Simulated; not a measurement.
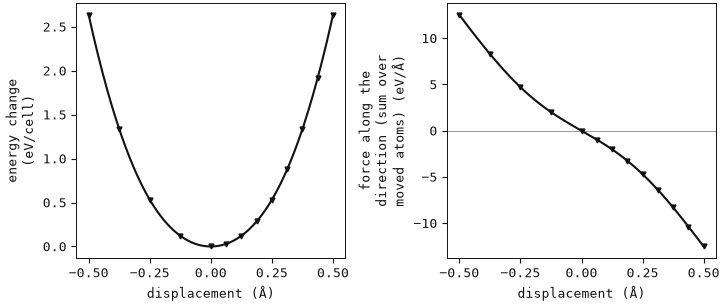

The figure shows the energy change and force along the direction (sum over moved atoms) against displacement for ZrO₂, space group P4_2/nmc (No. 137).

Structure:
```
CELL_PARAMETERS angstrom
3.62107 0.00000 0.00000
0.00000 3.62107 0.00000
0.00000 0.00000 5.28246
ATOMIC_POSITIONS crystal
Zr 0.00000 0.00000 0.00000
Zr 0.50000 0.50000 0.50000
O 0.00000 0.50000 0.19279
O 0.00000 0.50000 0.69279
O 0.50000 0.00000 0.30721
O 0.50000 0.00000 0.80721
```

Computed with an electronic-structure code: all atoms of one element of a crystal moved along a line, all else fixed, by plane-wave density functional theory with PAW datasets, free energies less that of the undisturbed cell; scalar-relativistic. Level: PBE, no spin polarisation.

- wave cutoff: 420 eV
- k mesh: 6×6×4
- occupations: Gaussian
- smearing width: 0.05 eV
- k shift: (0, 0, 0) (mesh steps)
- start: relaxed
- moved element: Zr
- direction: (0.7071, 0.7071, 0) (Cartesian unit vector)

The points at displacement −0.375, −0.125, 0.25 and 0.5 follow from computed ones by symmetry.

> Is the starting structure at a minimum along this coordinate?

Yes: the energy rises on both sides of the starting structure, which is therefore a minimum along this path.

> How does the force along the direction (sum over moved atoms) vary with displacement?

It falls from 12.5 eV/Å at displacement −0.5000 Å to −12.5 eV/Å at 0.5000 Å, and changes sign near 0.00 Å.

> What does the calculation give for the harmonic force constant k (E = k x²/2 near the start)?

15.1 eV/Å².

Time and hardware: 9 of the runs behind this (PBE single point; inputs of 6 atoms) took 1.1 to 9.4 s of wall time each (median 6.5 s), on 1 to 2 threads of Arm Neoverse V1 or Intel Xeon Platinum 8488C (Sapphire Rapids). Launch command of the longest: `dft run input.yaml --threads 1 --pin off --max-ram 2560MiB --backend cpu --events-out ev --progress --plain --runs-dir out`. The hosts were shared with other jobs. The program was a development build.
